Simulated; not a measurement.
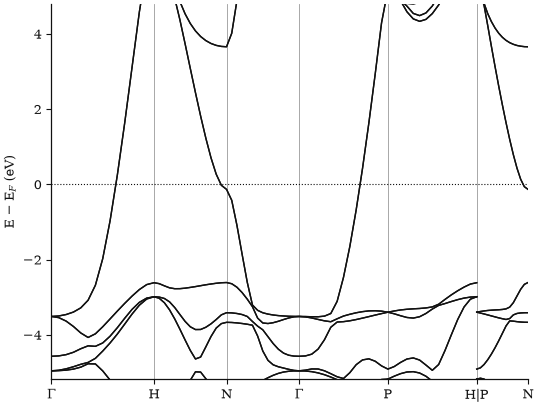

What does this figure show?

Band structure of bcc Ag, space group Im-3m (No. 229), 1 atom in the primitive cell (cubic a = 3.311 Å). Computed with an electronic-structure code: PBEsol, built-in PAW, spin-orbit coupling, no magnetisation, 8×8×8 k mesh, 420 eV cutoff, Fermi-Dirac smearing of 0.05 eV. Energies are counted from the Fermi level.

A metal: 2 spinor bands cross the Fermi level along this path (the two partners of a degenerate pair count as two). Bands cross the Fermi level on Γ–H, H–N, Γ–P and P–N, and not on N–Γ and P–H.

The PAW data sets were made with another functional. The k mesh is thin for a metal, so its Fermi level is uncertain. The cell is at −7 GPa in this functional. This isn't the form of Ag at room conditions, which is fcc.

Cost: the PBEsol band structure with spin-orbit coupling behind this took 4.3 s of wall time on 2 threads of Arm Neoverse V1, with a peak memory of 0.33 GiB. The host was shared with other jobs. The program was a development build.
